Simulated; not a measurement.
# CaCl2 (P4_2/mnm): further runs

Aim: see how the results for CaCl2 move with the level of theory and the settings. Levels: BLYP, BLYP+D3(BJ). Tasks: relaxation of cell and atoms.

Everything below comes from runs of the program. Logs are shortened: lines on timing, memory, paths and dates and some standing lists are left out, and cuts for length are marked.

## Step 1: The crystal as given

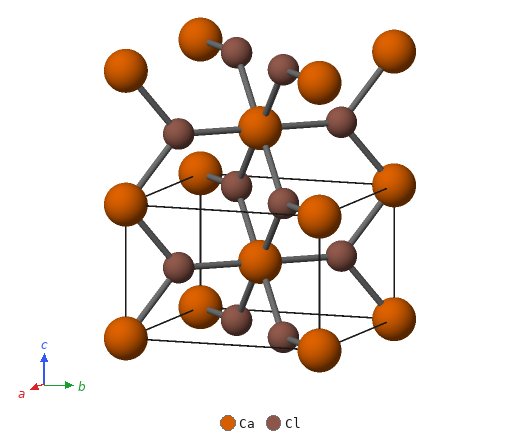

The structure, seen slightly off an axis (calcium orange, chlorine brown).

The cell comes from a database or a generator and needn't be the stable form of this composition.

## Step 2: Relaxation of cell and atoms, BLYP

Input file input.yaml:

```yaml
crystal:
  lattice:
    - [6.40523845, 0.0, 0.0]
    - [0.0, 6.40523845, 0.0]
    - [0.0, 0.0, 4.18432545]
  atoms:
    - { symbol: Ca, position: [0.0, 0.0, 0.0] }
    - { symbol: Ca, position: [0.5, 0.5, 0.5] }
    - { symbol: Cl, position: [0.19679613, 0.80320387, 0.5] }
    - { symbol: Cl, position: [0.30320387, 0.30320387, 0.0] }
    - { symbol: Cl, position: [0.80320387, 0.19679613, 0.5] }
    - { symbol: Cl, position: [0.69679613, 0.69679613, 0.0] }
hamiltonian:
  xc: blyp
  pseudopotentials: { kind: paw }
kpoints:
  mp_grid: { grid: [3, 3, 5] }
scf:
  occupations: { method: fermi_dirac, width: 0.05 }
output:
  forces: true
  stress: true
  eigenvalues: true
  write_density: true
  write_potential: true
  elf: true
  volumetric_format: npy
relax:
  f_tol: 0.01
  max_steps: 40
  cell: { stress_tol: 0.05 }
```

Potentials or basis: built-in PAW.

The run is started by

```bash
$ dft run input.yaml --threads 2 --pin off --max-ram 5632MiB --backend cpu --events-out ev --progress --plain --runs-dir out
```

Log:

```text
Warning: RAYON_NUM_THREADS=2 ignored (pool sized by the plan → 2); use --threads N
Engine: dft, aarch64-unknown-linux-gnu
Pseudopotentials: kind: paw
Pseudopotential: Ca, paw, valence charge 10, recommended cutoff 420 eV (normal), Ca.paw
Pseudopotential: Cl, paw, valence charge 7, recommended cutoff 420 eV (normal), Cl.paw
Functional definition: BLYP
  parameter beta = 0.0042
  parameter a = 0.04918
  parameter b = 0.132
  parameter c = 0.2533
  parameter d = 0.349
  exchange = b88_x(beta = beta)
  correlation = lyp_c(a = a, b = b, c = c, d = d)
Crystal: 6 atoms, lattice volume = 171.671 Å³
Basis set: ecut = 420 eV, 3337 PW (Γ), exchange–correlation on 90×90×60 points (8 copies of the dense FFT grid, shifted against one another)
Bands: 30, of which v1, the nominal top of the filled ones, is band 24 counted from 1 (23 counted from 0)
Symmetry: 16 space group operations
Space group: P42/mnm (ITA 136), of the structure as read, at distance tolerance 5.6e-5 Å
k-points: 9 of 45
Non-local potential: Ca, projectors of the file, l = 0: 3, l = 1: 2, l = 2: 2
Non-local potential: Cl, projectors of the file, l = 0: 2, l = 1: 2, l = 2: 2
PAW form: soft (Blöchl's): semilocal exchange-correlation on the pseudo side does not see the compensation charge
PAW frozen core: Ca, regenerated for the run's functional, and the local potential with it (the file was generated under x = pbe(κ = 0.804, μ = 0.2195149727645171), c = pbe(β = 0.06672455060314922))
PAW frozen core: Cl, regenerated for the run's functional, and the local potential with it (the file was generated under x = pbe(κ = 0.804, μ = 0.2195149727645171), c = pbe(β = 0.06672455060314922))
PAW one-centre angular grid: Ca, 110 points (default); XC on 64 Gauss nodes
PAW one-centre angular grid: Cl, 110 points (default); XC on 64 Gauss nodes
Initial density: superposition of atomic densities (neutral atoms: chi_scale 0, normalization atom), corrected by the library's trained network
Initial wavefunctions: pseudopotential atomic-orbital guess
Functional: x = b88, c = lyp
SCF iter   1: F=—  HF=-7998.803340 eV  |F-HF|=—  |Δ(HF+E_count)|=         —  Δρ=4.70e-3  dr2=2.98e-2  ethr=1.77e-3  ⟨swp⟩=10.6  Hψ=1550  notcnv=0
preconditioner: auto → Resta (q_TF=auto, 2.206 Å⁻¹)  ε∞=2.7  [insulator: Δε(μ)=5.339 eV  Ē_g=14.601 eV  σ=0.050 eV  W_gap=1.00  n_scr=38 (ndim 8)  ℏωp=18.8 eV  f_vac=0.095  D(μ)=0.00/eV (n_scr^D=0)  ε∞_Penn≈2.7]
SCF iter   2: F=—  HF=-7998.796070 eV  |F-HF|=—  |Δ(HF+E_count)|=   7.27e-3  Δρ=1.61e-3  dr2=2.13e-3  ethr=6.20e-5  ⟨swp⟩=2.2  Hψ=507  notcnv=0  defer=6
SCF iter   3: F=—  HF=-7998.795561 eV  |F-HF|=—  |Δ(HF+E_count)|=   5.09e-4  Δρ=4.97e-4  dr2=1.94e-4  ethr=4.44e-6  ⟨swp⟩=3.0  Hψ=540  notcnv=0  defer=6
SCF iter   4: F=—  HF=-7998.795553 eV  |F-HF|=—  |Δ(HF+E_count)|=   7.83e-6  Δρ=7.98e-5  dr2=8.87e-6  ethr=4.04e-7  ⟨swp⟩=2.2  Hψ=404  notcnv=0  defer=6
SCF iter   5: F=—  HF=-7998.795561 eV  |F-HF|=—  |Δ(HF+E_count)|=   7.95e-6  Δρ=1.40e-5  dr2=3.36e-7  ethr=1.85e-8  ⟨swp⟩=2.9  Hψ=517  notcnv=0  defer=6
SCF iter   6: F=-7998.795561 eV  HF=-7998.795561 eV  |F-HF|=4.95e-10  |Δ(HF+E_count)|=   3.32e-7  Δρ=2.30e-6  dr2=1.14e-8  ethr=2.08e-10  ⟨swp⟩=13.7  Hψ=1981  notcnv=0
SCF 1 converged in 6 iterations: F = -7998.795561 eV  dr2 = 1.14e-8
relax step   1: F+E_penalty+E_count = -7998.79556146 eV  Δ(F+E_penalty+E_count) = +0.000e0 eV  max|allowed force component| = 2.074e-2 eV/Å  Δτ_max = 0.0000 Å  P = +1.883 GPa  Ω = 171.671 Å³  (6 SCF iters, dr2 threshold 1.00e-7 eV, accepted)
[... 13 lines left out ...]
relax step   2: F+E_penalty+E_count = -7998.84880253 eV  Δ(F+E_penalty+E_count) = -5.324e-2 eV  max|allowed force component| = 3.096e-2 eV/Å  Δτ_max = 0.0040 Å  P = -0.123 GPa  Ω = 181.943 Å³  energy of the carried Pulay correction = -2.575e-4 eV  (6 SCF iters, dr2 threshold 6.00e-7 eV, accepted)
[... 10 lines left out ...]
relax step   3: F+E_penalty+E_count = -7998.84973266 eV  Δ(F+E_penalty+E_count) = -9.301e-4 eV  max|allowed force component| = 4.098e-3 eV/Å  Δτ_max = 0.0080 Å  P = -0.014 GPa  Ω = 181.475 Å³  energy of the carried Pulay correction = -2.461e-4 eV  (5 SCF iters, dr2 threshold 1.26e-7 eV, accepted)
[... 8 lines left out ...]
relax step   4: F+E_penalty+E_count = -7998.84984763 eV  Δ(F+E_penalty+E_count) = -1.150e-4 eV  max|allowed force component| = 9.533e-4 eV/Å  Δτ_max = 0.0003 Å  P = +0.005 GPa  Ω = 181.414 Å³  energy of the carried Pulay correction = -2.446e-4 eV  (4 SCF iters, dr2 threshold 1.84e-8 eV, accepted)
[... 10 lines left out ...]
relax step   5: F+E_penalty+E_count = -7998.85011886 eV  Δ(F+E_penalty+E_count) = -2.712e-4 eV  max|allowed force component| = 9.645e-4 eV/Å  Δτ_max = 0.0000 Å  P = +0.006 GPa  Ω = 181.414 Å³  stress off target by 2.58e-2 GPa  SCF on the basis re-selected at this cell (its energy is not comparable with the rows above)  (5 SCF iters)
basis re-selected at this cell: Δ(F+E_penalty+E_count) = -2.712e-4 eV, ΔP = +0.001 GPa vs the last step (what re-selecting the basis moved, of the pressure what is left beyond the Pulay correction that the steps carried, after the strain that the cell walked since its last selection, with what the two solves' SCF thresholds leave and, on support functions, any second-order correction that the steps lacked; it is no measure of the basis error at this ecutwfc). This SCF's stress stands 2.58e-2 GPa from its target on what of the cell is left free (relax.cell.stress_tol is 5.00e-2 GPa) and its largest allowed force component is 9.64e-4 eV/Å (relax.f_tol is 1.00e-2 eV/Å): within both
SCF converged after 5 iterations
Free energy (F): -7998.850119 eV
Harris-Foulkes:  -7998.850119 eV  (|F-HF|=1.27e-11)
Internal energy: -7998.850119 eV  (E = F + TS)
E sigma→0 (E₀):  -7998.850119 eV
Fermi energy:    4.088785 eV
--- Per-component energies (eV) ---
  E_band       = -451.613481
  E_kinetic    = 1201.396902
  E_local      = -2920.451948  (includes V_loc(G=0)·N_el)
  E_nonlocal   = 245.233210
  E_hartree    = 980.676740
  E_xc         = -697.468094
  E_vxc        = -820.163931  (∫ρ·V_xc dr)
  E_paw        = -4394.616602  (= ΣΔE_a)
  E_vpaw       = -118.981515  (= ΣTr[D̂ρ^β])
  E_aug_tail   = 0.000361  (compensation charges beyond the density's cutoff)
  E_ewald      = -2413.730279
  E_core_change = 0.109591  (= ΣΔE_core)
  E_smearing   = -0.000000  (= −TS)
  E_closure    = 0.000000  (closes the sum)
  Σ components = -7998.850119   (vs F -7998.850119, Δ=0.00e0)
--- Forces (eV/Å), atoms counted from 1 ---
  atom   1  Ca     0.00000000     0.00000000    -0.00000000
  atom   2  Ca    -0.00000000    -0.00000000     0.00000000
  atom   3  Cl    -0.00096450     0.00096450     0.00000000
  atom   4  Cl     0.00096450     0.00096450    -0.00000000
  atom   5  Cl     0.00096450    -0.00096450    -0.00000000
  atom   6  Cl    -0.00096450    -0.00096450     0.00000000
  max |Σ_I F_I| component: 6.51e-19 eV/Å
--- Stress (GPa, compression-positive) ---
        0.022478      -0.000000       0.000000
       -0.000000       0.022478      -0.000000
        0.000000      -0.000000      -0.025849
  P = ⅓ Tr σ = 0.0064 GPa (0.064 kbar)
--- Band table (eV; the first three rows and the last of 9) ---
  k-point 0: bands = ["-37.2837", "-37.2829", "-18.3659", "-18.3659", "-18.3322", "-18.3322", "-18.3157", "-18.3119", "-11.5398", "-11.2146", "-11.1295", "-11.1295", "-1.1367", "-0.2554", "-0.0838", "0.2079", "0.2079", "0.3033", "0.3033", "0.3350", "0.9719", "1.2111", "1.2111", "1.4648", "6.7033", "6.8071", "7.1351", "7.5246", "7.5495", "7.5495"]
[... 3 lines left out ...]
--- Relaxed structure (4 steps of the walk, 4 accepted, 1 SCFs on fresh bases) ---
  F+E_penalty+E_count = -7998.85011886 eV   max|allowed force component| = 9.645e-4 eV/Å   (the final SCF, on the basis selected at the relaxed cell)
  cell:  # Å, volume = 181.4141 Å³
    - [6.541608467556566, -1.3872576179059577e-33, -2.0808864268589368e-35]
    - [-1.3872576179059577e-33, 6.541608467556566, -1.387257617905958e-34]
    - [2.582808055410378e-34, -9.062484404948696e-35, 4.239376680254716]
  atoms:
    - { symbol: Ca, position: [-1.057925263974264e-20, -9.873969130426474e-21, 3.368139924072751e-35] }
    - { symbol: Ca, position: [0.5, 0.5, 0.5] }
    - { symbol: Cl, position: [0.19632117368587737, 0.8036788263141227, 0.5] }
    - { symbol: Cl, position: [0.30367882631412263, 0.30367882631412263, 1.6744809515763818e-34] }
    - { symbol: Cl, position: [0.8036788263141227, 0.19632117368587737, 0.5] }
    - { symbol: Cl, position: [0.6963211736858773, 0.6963211736858773, 1.8470831398562666e-34] }
```

It took 9.4 s on 2 threads of Arm Neoverse V2, shared host; peak memory 0.41 GiB.

Results:

* Free energy: -7998.8501 eV
* Relaxed volume: 30.24 Å³/atom
* Relaxed cell: a = 6.542 Å, b = 6.542 Å, c = 4.239 Å, α = 90.00°, β = 90.00°, γ = 90.00°
* Space group after relaxing (to 0.05 Å): P4_2/mnm (No. 136)
* Energy gained by relaxing: 9.1 meV/atom
* Ionic steps: 5
* Pressure after relaxing: 0.0 GPa
* Band gap on the k mesh: 5.24 eV, direct

Step by step:
```
step  energy change (eV)  largest force (eV/Å)  volume (Å³)
   1              0.0000                0.0293       171.67
   2             -0.0532                0.0438       181.94
   3             -0.0542                0.0058       181.48
   4             -0.0543                0.0013       181.41
   5             -0.0546                0.0014       181.41
```

Final structure:
```
Ca Cl
1.0
     6.54161    0.00000    0.00000
     0.00000    6.54161    0.00000
     0.00000    0.00000    4.23938
Ca Cl
2 4
Direct
  0.00000 0.00000 0.00000
  0.50000 0.50000 0.50000
  0.19632 0.80368 0.50000
  0.30368 0.30368 0.00000
  0.80368 0.19632 0.50000
  0.69632 0.69632 0.00000
```

Levels at points of the mesh, in eV from the valence-band top:
```tsv
k point	band 21	band 22	band 23	band 24	band 25	band 26	band 27	band 28
(0.00, 0.00, 0.00)	-0.49	-0.25	-0.25	0.00	5.24	5.34	5.67	6.06
```

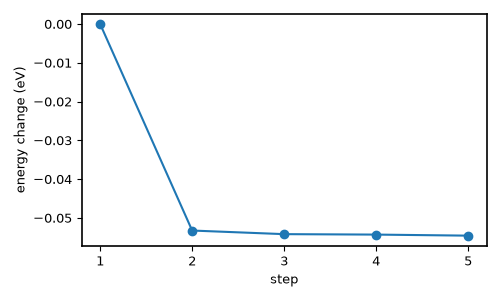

Energy along the run.

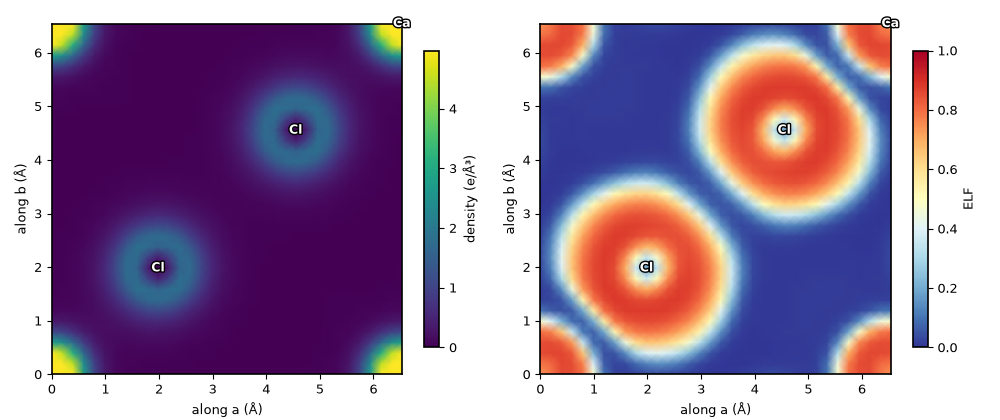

Density (left) and ELF (right) in the ab plane at z = 0.000 (fractional), which holds Ca and Cl. Only atoms in the plane are labelled; the density scale stops at 4.97 e/Å³. Both are smooth pseudo-fields of the valence electrons: close to the nuclei they are not physical.

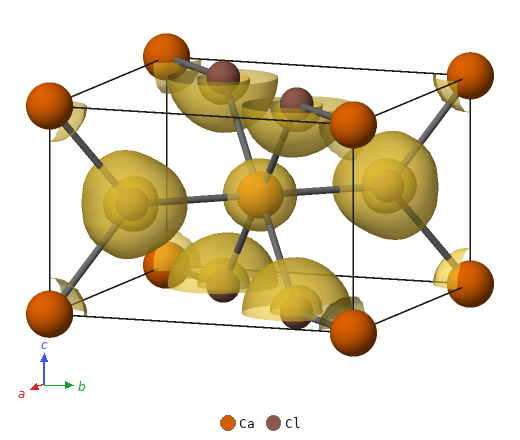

Surface of ELF = 0.82, just under the lower of the main maxima, in one cell; it is cut at the cell's faces.

The highest ELF values outside the cores: 0.88 in the shell around Cl, 0.8 Å from Cl.

Caveat: odd divisions of the mesh miss points on the zone boundary, where band edges often lie, so the gap on the mesh can be too wide; the plane-wave basis is chosen anew once the cell has moved, so the energies of steps on either side of that aren't comparable; the PAW data sets come from PBE, with cores solved anew for the run's functional, which leaves a small shift of forces and pressure. A k mesh can miss the band edges.

## Step 3: Relaxation of cell and atoms, BLYP+D3(BJ)

input.yaml, as its differences from that of step 2:

```diff
@@ -15,2 +15,3 @@
   pseudopotentials: { kind: paw }
+  dispersion: d3bj
 kpoints:
@@ -23,6 +24,2 @@
   eigenvalues: true
-  write_density: true
-  write_potential: true
-  elf: true
-  volumetric_format: npy
 relax:
```

Potentials or basis: built-in PAW.

The run is started by

```bash
$ dft run input.yaml --threads 2 --pin off --max-ram 5632MiB --backend cpu --events-out ev --progress --plain --runs-dir out
```

It took 6.7 s on 2 threads of Arm Neoverse V2, shared host; peak memory 0.41 GiB.

Results (log left out):

```yaml
Free_energy: -8001.4801 eV
Relaxed_volume: 27.75 Å³/atom
Relaxed_cell: a = 6.331 Å, b = 6.331 Å, c = 4.154 Å, α = 90.00°, β = 90.00°, γ = 90.00°
Space_group_after_relaxing_to_0.05_Å: P4_2/mnm (No. 136)
Energy_gained_by_relaxing: 3.0 meV/atom
Ionic_steps: 4
Pressure_after_relaxing: 0.0 GPa
Band_gap_on_the_k_mesh: 5.30 eV, direct
```

Forces in eV/Å, atoms in the order of the input:
```
Ca   0.000  0.000  0.000
Ca   0.000  0.000  0.000
Cl   0.002 -0.002  0.000
Cl  -0.002 -0.002  0.000
Cl  -0.002  0.002  0.000
Cl   0.002  0.002  0.000
```

Step by step:
```csv
step,energy change (eV),largest force (eV/Å),volume (Å³)
1,0.0000,0.0400,171.67
2,-0.0182,0.0058,166.13
3,-0.0184,0.0030,166.49
4,-0.0183,0.0030,166.49
```

Final structure:
```yaml
crystal:
  lattice:
    - [6.33051, 0.00000, 0.00000]
    - [0.00000, 6.33051, 0.00000]
    - [0.00000, 0.00000, 4.15432]
  atoms:
    - { symbol: Ca, position: [0.00000, 0.00000, 0.00000] }
    - { symbol: Ca, position: [0.50000, 0.50000, 0.50000] }
    - { symbol: Cl, position: [0.19788, 0.80212, 0.50000] }
    - { symbol: Cl, position: [0.30212, 0.30212, 0.00000] }
    - { symbol: Cl, position: [0.80212, 0.19788, 0.50000] }
    - { symbol: Cl, position: [0.69788, 0.69788, 0.00000] }
```

Levels at points of the mesh, in eV from the valence-band top:
```
           k point  band 20  band 21  band 22  band 23  band 24  band 25  band 26  band 27  band 28  band 29
(0.00, 0.00, 0.00)    -1.25    -0.50    -0.26    -0.26     0.00     5.30     5.52     5.99     6.23     6.23
```

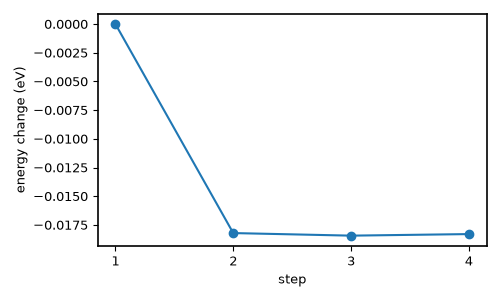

Energy along the run.

Caveat: odd divisions of the mesh miss points on the zone boundary, where band edges often lie, so the gap on the mesh can be too wide; the plane-wave basis is chosen anew once the cell has moved, so the energies of steps on either side of that aren't comparable; the PAW data sets come from PBE, with cores solved anew for the run's functional, which leaves a small shift of forces and pressure. A k mesh can miss the band edges.
